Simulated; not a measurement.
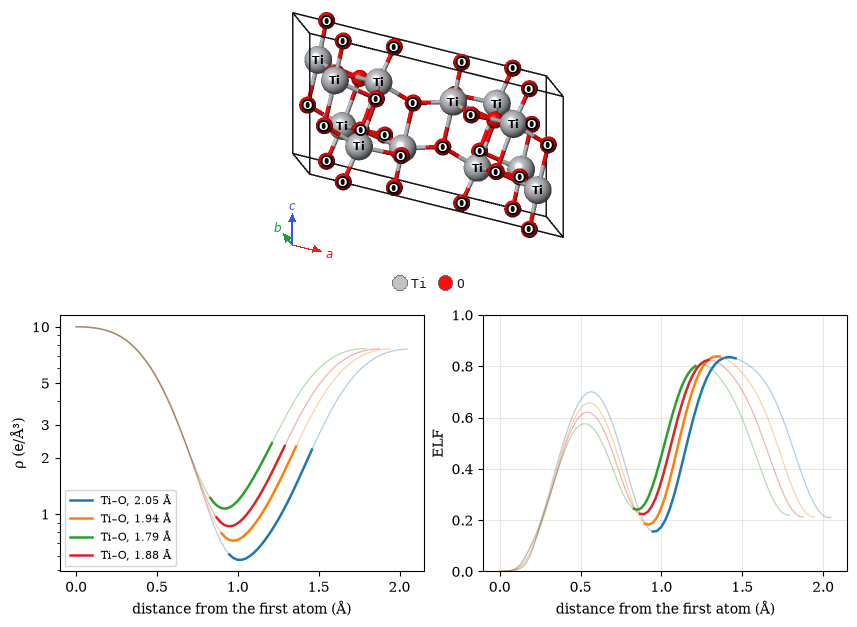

Figure. TiO$_{2}$. Valence electron density and ELF along straight lines between neighbouring atoms. Thin, pale parts lie inside the atomic spheres. The structure is drawn too.

Space group C2/m; a structure from a database of computed crystals, not necessarily the ambient phase; not relaxed (largest force 0.4 eV/Å); computed pressure about −9 GPa in this cell.

Theory: Kohn-Sham DFT of a periodic cell, r2SCAN, built-in PAW.

In a PAW calculation such maps are meaningful between the atoms, not at the nuclei.

**Compare the contacts.**

Ti–O (2.05 Å): the density is about 0.57 e/Å³ at the midpoint; the ELF peaks at about 0.85 in the valence shell of O, 0.6 Å from its nucleus, and is about 0.20 at the midpoint (no shared electron pair shows on this line).
Ti–O (1.94 Å): ρ is about 0.72 e/Å³ halfway; the ELF peaks at about 0.85 in the valence shell of O, 0.6 Å from its nucleus, and is about 0.20 at the midpoint: no shared electron pair shows on this line.
Ti–O (1.79 Å): ρ at the midpoint is about 1.1 e/Å³; the ELF peaks at about 0.80 in the valence shell of O, 0.5 Å from its nucleus, and is about 0.25 at the midpoint; no localised pair shows between them.
Ti–O (1.88 Å): the density is about 0.86 e/Å³ at the midpoint; the ELF peaks at about 0.80 in the valence shell of O, 0.6 Å from its nucleus, and is about 0.25 at the midpoint (no shared electron pair shows on this line).

Run time: the r2SCAN single point behind this (12 atoms in its input) took 42 s of wall time on 2 threads of AMD EPYC 7B13 (Zen 3), with a peak memory of 1.3 GiB. The command was `dft run input.yaml --threads 2 --pin off --max-ram 5120MiB --backend cpu --events-out ev --progress --plain --runs-dir out`. The host was shared with other jobs. The program was a development build.
